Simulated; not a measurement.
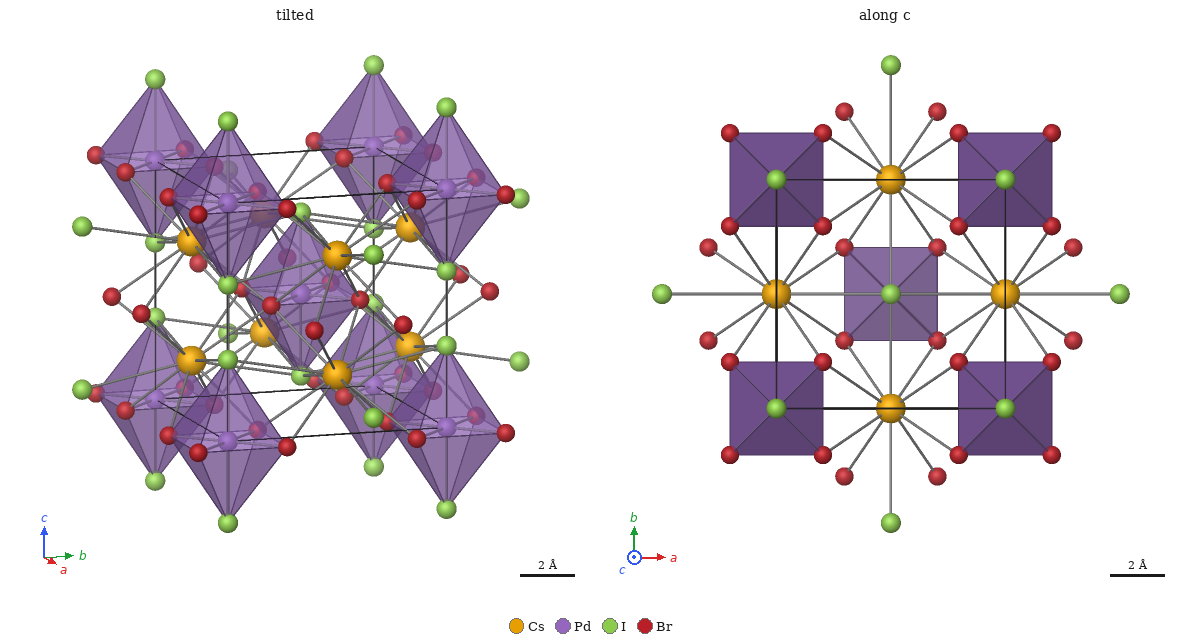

Polyhedral drawing of the structure, looking slightly off an axis and along the c axis. The parallelepiped is the conventional unit cell. Some neighbours outside the box are added.

Cs2PdI2Br4, space group I4/mmm (No. 139), a = 8.568 Å, b = 8.568 Å, c = 9.030 Å, α = 90.00°, β = 90.00°, γ = 90.00°. Provenance: a structure as deposited in the Crystallography Open Database. Earlier steps of the study may have refined or changed the cell and positions. The program was used for an electronic-structure calculation on it.

This one geometry was computed with an electronic-structure code (DFT, plane waves, PAW) at five levels of theory: PBE with spin-orbit coupling, r2SCAN, PBE, PBE0 and HSE06. It was relaxed beforehand with r2SCAN.

Q: How does the band gap change with the level of theory?

A: PBE with spin-orbit coupling: a gap of 0.46 eV, indirect; PBE: a gap of 0.67 eV, indirect; r2SCAN: a gap of 0.85 eV, indirect; HSE06: a gap of 1.44 eV, indirect; PBE0: a gap of 2.11 eV, indirect.

Q: Collect the results in a table.

A:
| level | cutoff (eV) | k-mesh of the run's cell | gap (eV) | pressure (GPa) |
| --- | --- | --- | --- | --- |
| PBE with spin-orbit coupling | 420 | 4×4×4 | 0.46 | 0.9 |
| r2SCAN | 500 | 4×4×4 | 0.85 | 0.0 |
| PBE | 420 | 4×4×4 | 0.67 | 0.8 |
| PBE0 | 420 | 4×4×4 | 2.11 | -0.1 |
| HSE06 | 420 | 4×4×4 | 1.44 | 0.0 |

Gaps are taken on the k-mesh or band path of each run.

Run times: 5 timed runs behind this (inputs of 9 atoms) took 16 s to 2.9 min of wall time each (median 21 s), on 2 threads of AMD EPYC 7R13 (Zen 3), plus one NVIDIA H100 GPU for 3 of the runs. Of these: r2SCAN single point, 18 s on 2 threads; HSE06 single point, 2.9 min on one NVIDIA H100 GPU, with 2 threads. Each time covers all that its run computed. The hosts were shared, so the times are rough. The program was a development build.
